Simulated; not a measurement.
Band-structure calculation of FeCo3

The run: band-structure calculation of FeCo3 (4 atoms in the cell). Method and program: DFT PBEsol, scalar-relativistic, plane waves, PAW, spin-polarised.

The structure derives from a Materials Project entry. Figures and captions count atoms from 1; the log counts them from 0 in places.

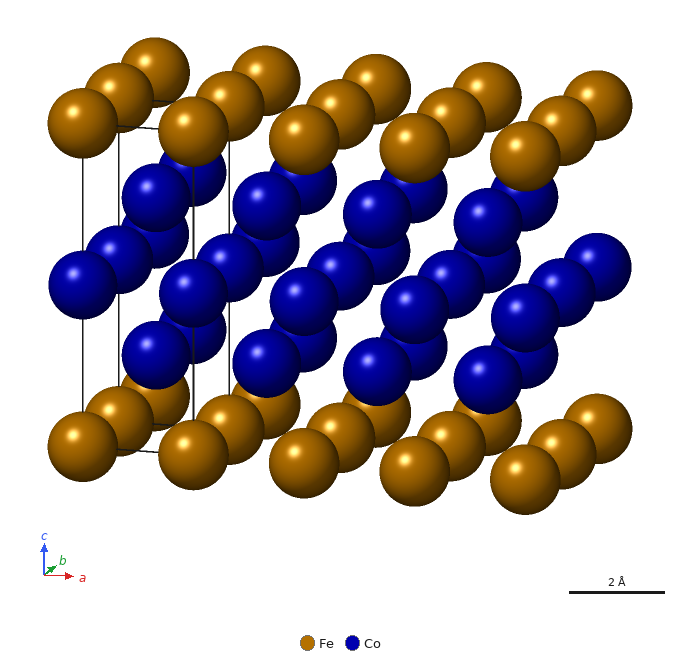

Fig. 1: The structure as given in the input (spheres-only view of the cell of the calculation, repeated 4 × 2 × 1, seen slightly off an axis).

### Summary

- outcome: converged
- space group (tolerance 0.01 Å): P4/mmm (123)
- electrons treated: 67
- free energy: −19727.6983 eV
- Fermi energy: 19.299 eV
- gap on the k-point mesh: none (metallic)
- net moment of the cell: 7.24 μB
- integrated absolute moment: 7.69 μB
- pressure: −0.02 GPa
- largest force (length of the vector): under 0.001 eV/Å
- hardware: 1 thread of Intel Xeon @ 2.50GHz (Skylake/Cascade Lake), 32 GiB of memory available, shared host
- wall time: 2.6 min
- peak memory: 0.95 GiB

### Remarks

Notes on the run: no lower state was ruled out.

### Input file
```yaml
crystal:
  lattice:
    - [2.4590787199, 0.0, 0.0]
    - [0.0, 2.4590787199, 0.0]
    - [0.0, 0.0, 7.0253735471]
  atoms:
    - { symbol: Fe, position: [0.0, 0.0, 0.0], spin: 2.67 }
    - { symbol: Co, position: [0.5, 0.5, 0.7433900198], spin: 1.82 }
    - { symbol: Co, position: [0.0, 0.0, 0.5], spin: 1.88 }
    - { symbol: Co, position: [0.5, 0.5, 0.2566099802], spin: 1.82 }
basis:
  ecutwfc: 420
kpoints:
  mp_grid: { grid: [16, 16, 6] }
  band_path:
    path:
      - [[0.0, 0.0, 0.0], [0.0, 0.5, 0.0], [0.5, 0.5, 0.0], [0.0, 0.0, 0.0], [0.0, 0.0, 0.5], [0.0, 0.5, 0.5], [0.5, 0.5, 0.5], [0.0, 0.0, 0.5]]
      - [[0.0, 0.5, 0.0], [0.0, 0.5, 0.5]]
      - [[0.5, 0.5, 0.0], [0.5, 0.5, 0.5]]
    npoints: 14
hamiltonian:
  xc: pbesol
scf:
  occupations: { method: gaussian, width: 0.1 }
  n_extra_bands: 10
output:
  forces: true
  stress: true
  eigenvalues: true
  populations: true
  dos: { projected: true, de: 0.02, nscf_kmesh: { grid: [24, 24, 9] } }
  bader: true
  write_density: true
  write_potential: true
  elf: true
  volumetric_format: npy
magnetization:
  spin_polarized: true
checkpoint:
  read: start.run
  write: ck
  compress: false
  write_wavefunctions: false
  write_every: 100000
```

Command:
```bash
dft run input.yaml --threads 1 --pin off --max-ram 2560MiB --backend cpu --events-out ev --progress --plain --runs-dir out
```

### The program's output
```
Warning: the band count 44 (scf.n_extra_bands) hosts the net moment |M| = 8.1900 μB (N_el = 67) but caps the reachable moment at 2·n_bands − N_el = 21.0000 μB, below the 46 bands that the automatic rule leaves for it — a moment growing past the seed, or the majority channel's smearing tail, pins there with fewer empty majority states than that count leaves; raise or omit scf.n_extra_bands unless the cap is intended
Warning: checkpoint.read: spin seed differs: saved 3b72bf896658…, current 340738d01d5c…; the loaded state replaces the seed-built initial guess (but the starting_ns of a DFT+U solve that opens without the state's occupation matrices), so the run may converge into the producing seed's basin, or, where the symmetry group that follows from this deck's starting moments and starting_ns does not hold the saved magnetisation, lose that magnetisation at its first build. Where atoms have moved since the state was saved, this difference can also decide whether moments are moved with them. A self-consistent run of this deck without the state starts from its starting moments and, under a DFT+U term, its starting_ns
scf.n_extra_bands = 10 over 34 filled bands (N_el = 67.0): the run solves 44 bands
Engine: dft, x86_64-unknown-linux-gnu
Pseudopotentials: kind: paw
Pseudopotential: Fe, paw, valence charge 16, recommended cutoff 420 eV (normal), Fe.paw
Pseudopotential: Co, paw, valence charge 17, recommended cutoff 420 eV (normal), Co.paw
Functional definition: PBEsol
  exchange = pbesol_x
  correlation = pbesol_c
Crystal: 4 atoms, lattice volume = 42.483 Å³
Basis set: ecut = 420 eV, 807 PW (Γ), exchange–correlation on 36×36×96 points (8 copies of the dense FFT grid, shifted against one another)
Bands: 44, of which v1, the nominal top of the filled ones, is band 34 counted from 1 (33 counted from 0)
Symmetry: 16 space group operations
Space group: P4/mmm (ITA 123), of the structure as read, at distance tolerance 3.5e-5 Å
Magnetic group: BNS 123.339 (UNI 999), of the structure as read, at distance tolerance 3.5e-5 Å
k-points: 180 of 1536
Non-local potential: Fe, projectors of the file, l = 0: 3, l = 1: 2, l = 2: 3, l = 3: 1
Non-local potential: Co, projectors of the file, l = 0: 3, l = 1: 2, l = 2: 3, l = 3: 1
PAW form: soft (Blöchl's): semilocal exchange-correlation on the pseudo side does not see the compensation charge
PAW frozen core: Fe, regenerated for the run's functional, and the local potential with it (the file was generated under x = pbe(κ = 0.804, μ = 0.2195149727645171), c = pbe(β = 0.06672455060314922))
PAW frozen core: Co, regenerated for the run's functional, and the local potential with it (the file was generated under x = pbe(κ = 0.804, μ = 0.2195149727645171), c = pbe(β = 0.06672455060314922))
PAW one-centre angular grid: Fe, 590 points (default); XC on 64 Gauss nodes
PAW one-centre angular grid: Co, 590 points (default); XC on 64 Gauss nodes
Initial density: read from a saved state, or passed on in memory by an earlier SCF of this step, an earlier step, the calling program or the single point that the run made first
Stability of the state it starts from, as read at its close in the collinear treatment: not read negative (Ritz values of 1 − χ₀K, real part plus size of imaginary part, from 0.29 to 0.53, by its mixing steps under the symmetry group of the SCF that read it); its run was given moments
Starting moments: Σ|m| = 8.19 μB on 4 of 4 sites; this step starts from the density that it was given
Initial wavefunctions: pseudopotential atomic-orbital guess
Functional: x = pbesol(κ = 0.804, μ = 0.12345679012345678), c = pbesol(β = 0.046)
iter 1 solved again at ethr=8.50e-9 eV; its pass at ethr=3.10e-3 eV (dr2=5.69e-6 eV) is discarded
SCF iter   1: F=—  HF=-19727.698273 eV  |F-HF|=—  |Δ(HF+E_count)|=         —  Δρ=4.89e-7 (↑3.45e-7 ↓4.89e-7)  dr2=2.53e-10  dr2_m=2.94e-11  M=7.242 μB ∫|m|=7.692 μB  β_m=0.30  ethr=8.50e-9  ⟨swp⟩=4.0  Hψ=103591  notcnv=0
preconditioner: auto → Kerker (q_TF=auto, 2.944 Å⁻¹)  [metal: Δε(μ)=0.002 eV  Ē_g=7.926 eV  σ=0.100 eV  W_gap=0.01  n_scr=18 (ndim 8)  ℏωp=33.7 eV  f_vac=0.000  D(μ)=4.23/eV (n_scr^D=56)]
spin=Collinear: Kerker preconditioning applied to the charge; magnetization (m = ρ↑ − ρ↓) channel mixes plain (no charge-response kernel on spin).
SCF iter   2: F=-19727.698273 eV  HF=-19727.698273 eV  |F-HF|=6.44e-10  |Δ(HF+E_count)|=   2.53e-8  Δρ=7.66e-7 (↑3.85e-7 ↓7.66e-7)  dr2=6.64e-10  dr2_m=2.87e-11  M=7.242 μB ∫|m|=7.692 μB  ethr=1.00e-12  ⟨swp⟩=9.0  Hψ=90663  notcnv=0
SCF 1 converged in 2 iterations: F = -19727.698273 eV  dr2 = 6.64e-10
  greatest PAW one-centre occupation: 1.002 electrons in one spin orbital (limit 2), on the Fe atom at site 0 (counted from 0), in its partial waves of l = 1
NSCF: frozen V_eff on 129 k-points
NSCF: frozen V_eff on 455 k-points
SCF converged after 2 iterations
Magnetization: 7.2415 μB (37.1208 up, 29.8792 down)
Absolute magnetization: 7.6935 μB (∫|ρ↑−ρ↓|, with the PAW one-centre terms)
Spin contamination: 0.0999 ħ² per cell (⟨S²⟩ above its minimum at these occupations)
Per-site moments (μB) at R_I (Å): [(2.4227616553329248, 1.01436997195875), (1.6504475563805927, 1.0059683383881421), (1.7071137200270088, 1.0059683383881421), (1.650447556380593, 1.0059683383881426)]
Free energy (F): -19727.698273 eV
Harris-Foulkes:  -19727.698273 eV  (|F-HF|=6.44e-10)
Internal energy: -19727.677140 eV  (E = F + TS)
E sigma→0 (E₀):  -19727.687706 eV
Entropy (-TS):   -0.021133 eV (-5.283 meV/atom)
Fermi energy:    19.299214 eV
--- Per-component energies (eV) ---
  E_band       = -900.778181
  E_kinetic    = 1715.751806
  E_local      = -10440.192456  (includes V_loc(G=0)·N_el)
  E_nonlocal   = 1587.001936
  E_hartree    = 4381.169027
  E_xc         = -591.776869
  E_vxc        = -766.844455  (∫ρ·V_xc dr)
  E_paw        = -5782.969986  (= ΣΔE_a)
  E_vpaw       = -1758.834384  (= ΣTr[D̂ρ^β])
  E_aug_tail   = 0.001077  (compensation charges beyond the density's cutoff)
  E_ewald      = -10597.406134
  E_core_change = 0.744459  (= ΣΔE_core)
  E_smearing   = -0.021133  (= −TS)
  E_closure    = -0.000000  (closes the sum)
  Σ components = -19727.698273   (vs F -19727.698273, Δ=0.00e0)
--- Forces (eV/Å), atoms counted from 1 ---
  atom   1  Fe     0.00000000    -0.00000000     0.00000000
  atom   2  Co     0.00000000     0.00000000     0.00019320
  atom   3  Co    -0.00000000     0.00000000     0.00000000
  atom   4  Co     0.00000000     0.00000000    -0.00019320
  max |Σ_I F_I| component: 2.37e-29 eV/Å
--- Stress (GPa, compression-positive) ---
       -0.021273       0.000000       0.000000
        0.000000      -0.021273       0.000000
        0.000000       0.000000      -0.028609
  P = ⅓ Tr σ = -0.0237 GPa (-0.237 kbar)
--- Band table (eV; the first three rows and the last of 360) ---
  k-point 0 ↑: bands = ["-76.5790", "-76.4273", "-76.4201", "-68.6268", "-40.0592", "-39.8693", "-39.8693", "-39.8047", "-39.7378", "-39.7296", "-39.7296", "-39.7098", "-39.7098", "-34.8350", "-34.6292", "-34.6292", "10.0447", "12.8882", "12.9111", "13.8306", "14.5213", "15.5181", "15.5372", "16.6084", "16.6371", "16.6371", "17.0608", "17.0850", "17.6492", "17.6492", "17.7351", "17.7351", "17.7486", "17.7554", "18.1734", "18.3035", "18.7050", "19.0639", "19.0639", "21.6421", "29.0596", "34.4155", "34.4155", "38.9146"]
  k-point 1 ↑: bands = ["-76.5790", "-76.4273", "-76.4201", "-68.6268", "-40.0591", "-39.8693", "-39.8693", "-39.8051", "-39.7375", "-39.7297", "-39.7297", "-39.7097", "-39.7097", "-34.8350", "-34.6292", "-34.6292", "10.1366", "12.1816", "13.4890", "13.8527", "14.5501", "15.2710", "15.7946", "16.5693", "16.6640", "16.6640", "17.1041", "17.3161", "17.4085", "17.4085", "17.7117", "17.7633", "18.0010", "18.0010", "18.1267", "18.3524", "18.6948", "19.0092", "19.0092", "21.1943", "29.6405", "34.5620", "34.5620", "37.0599"]
  k-point 2 ↑: bands = ["-76.5790", "-76.4274", "-76.4200", "-68.6268", "-40.0590", "-39.8693", "-39.8693", "-39.8060", "-39.7367", "-39.7299", "-39.7299", "-39.7096", "-39.7096", "-34.8350", "-34.6292", "-34.6292", "10.4057", "11.4877", "13.7974", "13.9188", "14.6297", "15.0482", "16.0511", "16.4557", "16.7379", "16.7379", "17.1781", "17.1781", "17.2600", "17.6045", "17.7819", "17.9620", "18.0629", "18.3060", "18.3060", "18.4228", "18.6697", "18.8558", "18.8558", "20.1657", "31.0741", "34.9882", "34.9882", "34.9982"]
  k-point 179 ↓: bands = ["-74.4586", "-74.3804", "-74.3803", "-65.7375", "-38.0798", "-38.0798", "-37.9498", "-37.9498", "-37.9215", "-37.8881", "-37.8881", "-37.8262", "-37.8250", "-32.1718", "-32.1718", "-31.9677", "15.3525", "15.4501", "15.6380", "15.8965", "16.0352", "16.0352", "16.3976", "16.3976", "18.9406", "18.9406", "19.1173", "19.1173", "20.1220", "20.1428", "20.2937", "20.7301", "20.7859", "20.7864", "21.0250", "21.9423", "24.5613", "24.5613", "24.7406", "24.7406", "30.2333", "30.2728", "30.6232", "30.7668"]
--- Löwdin populations: 4 sites ---
  site symbol       q [e]    m [muB]
     0     Fe     15.7924     2.4834
     1     Co     16.7678     1.6454
     2     Co     16.7746     1.6962
     3     Co     16.7678     1.6454
  spilling = 0.013393 (of n_electrons = 67.000000)
--- Bader charges: 4 sites ---
  site symbol  charge [e]  shift [e]    m [muB]
     0     Fe      0.1391     0.0004     2.4153
     1     Co     -0.0689     0.0002     1.5878
     2     Co     -0.0013     0.0000     1.6506
     3     Co     -0.0689     0.0002     1.5878
  estimated error of the sums over rays = 2.5e-4 e
```

### File bader_charges.tsv
```
# site	symbol	x_ang	y_ang	z_ang	partial_charge_e	electrons	volume_ang3	relative_density_drop	shared_charge_e	partial_wave_shift_e	spin_moment_mub
# quadrature_error_electrons = 2.5e-4
0	Fe	0.0000	0.0000	0.0000	0.13911	25.86089	10.67	-	0.13911	0.00040	2.41527
1	Co	1.2295	1.2295	5.2226	-0.06891	27.06891	10.72	-	-0.06891	0.00020	1.58784
2	Co	0.0000	0.0000	3.5127	-0.00129	27.00129	10.36	-	-0.00129	0.00000	1.65059
3	Co	1.2295	1.2295	1.8028	-0.06891	27.06891	10.72	-	-0.06891	0.00020	1.58784
```

### File populations.tsv
```
# site	symbol	l	j	q_up	q_dn
# orbitals = lowdin
# n_electrons = 67.000000
# spilling = 0.013393
0	Fe	0_3S	-	0.992763	0.993090
0	Fe	0_4S	-	0.453521	0.476217
0	Fe	1_3P	-	2.998421	2.997940
0	Fe	2_3D	-	4.693215	2.187238
1	Co	0_3S	-	0.993070	0.993262
1	Co	0_4S	-	0.454548	0.490967
1	Co	1_3P	-	2.998708	2.998390
1	Co	2_3D	-	4.760275	3.078614
2	Co	0_3S	-	0.992919	0.993244
2	Co	0_4S	-	0.464328	0.495311
2	Co	1_3P	-	2.998679	2.998494
2	Co	2_3D	-	4.779465	3.052145
3	Co	0_3S	-	0.993070	0.993262
3	Co	0_4S	-	0.454548	0.490967
3	Co	1_3P	-	2.998708	2.998390
3	Co	2_3D	-	4.760275	3.078614
```

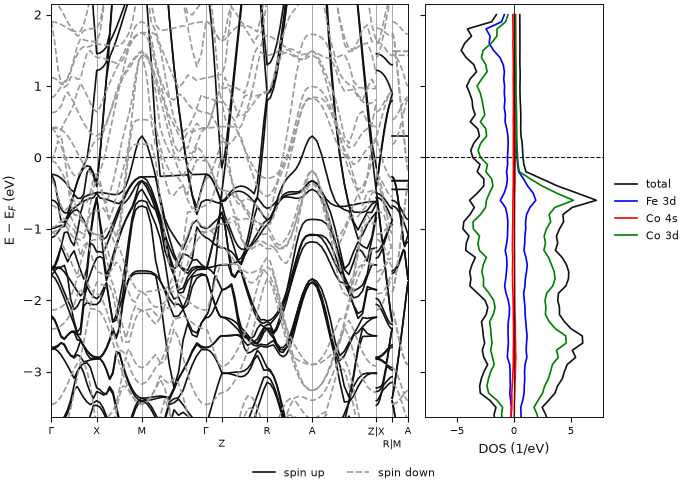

Fig. 2: Band structure along Γ–X–M–Γ–Z–R–A–Z|X–R|M–A and density of states (projected on Löwdin-orthogonalised atomic shells), with energies from the Fermi level. Bands cross the Fermi level: a metal at this level of theory.

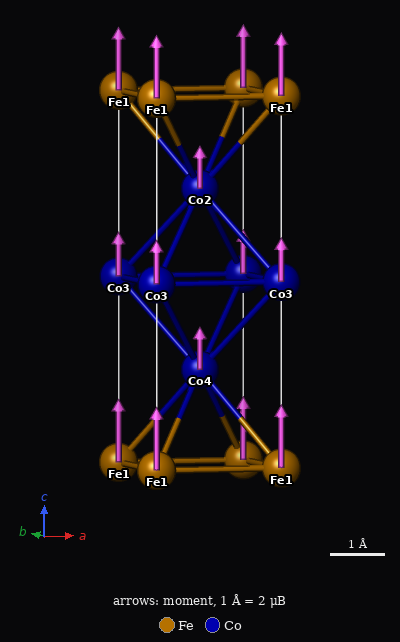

Fig. 3: Magnetic moments of the sites as pink arrows (ball-and-stick view of the cell of the calculation, seen at an oblique angle; atoms are numbered from 1 in the order of the input); small moments hardly show. The run is collinear, so the axis drawn is arbitrary. Site moments: Fe1 (2.42 μB); Co3 (1.71 μB); Co2, Co4 (1.65 μB). They are counted near the atoms and needn't add up to the moment of the cell.

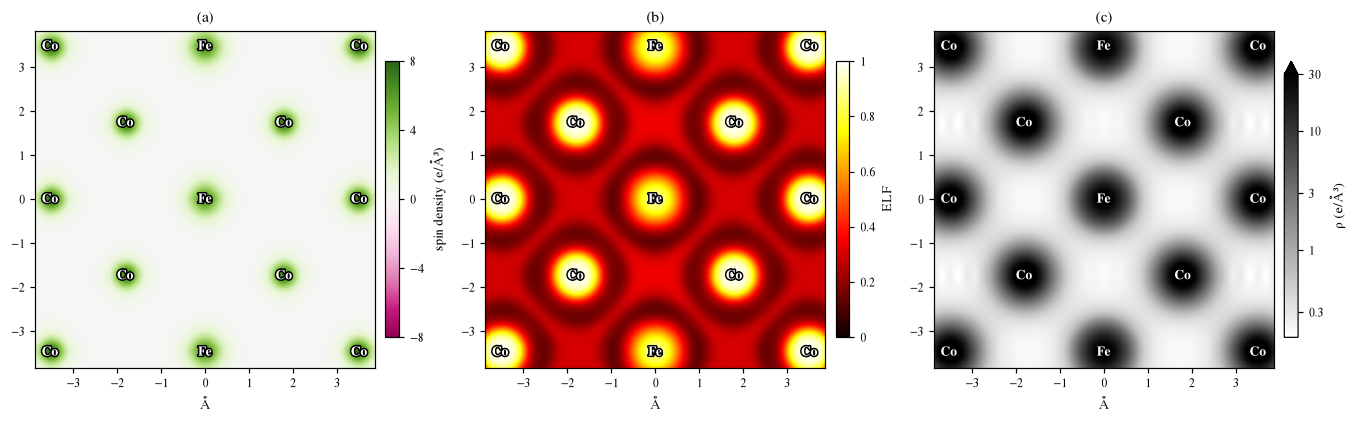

Fig. 4: (a) spin density (up minus down); (b) electron localisation function; (c) valence electron density on the (110) plane of the conventional cell. Co–Co (2.44 Å): ρ at the midpoint is about 0.37 e/Å³; the ELF is about 0.25 at the midpoint (no shared electron pair). Fe–Co (2.50 Å): the density is about 0.34 e/Å³ at the midpoint; the ELF is about 0.25 at the midpoint (no shared electron pair). Away from the nuclei the density in this plane falls to 0.18 e/Å³ at its lowest. The strong features right at Fe and Co lie inside the PAW spheres (semicore, d or f shells) and say nothing about bonding. The cell of the calculation (4 atoms) carries 7.2 μB net. The fields are those of the smooth PAW valence density.

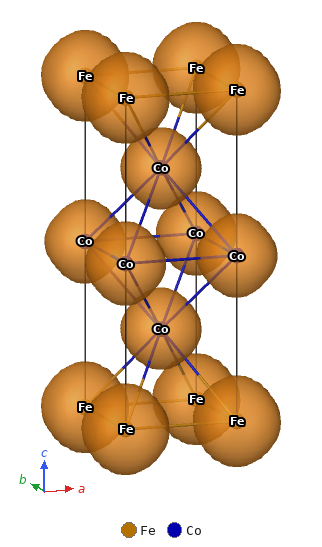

Fig. 5: Isosurface of the spin density (up minus down) at +0.1 e/Å³ (orange), seen slightly off an axis. Sticks mark near contacts. The outline is the cell set on symmetry axes. The cell of the calculation (4 atoms) carries 7.2 μB net.
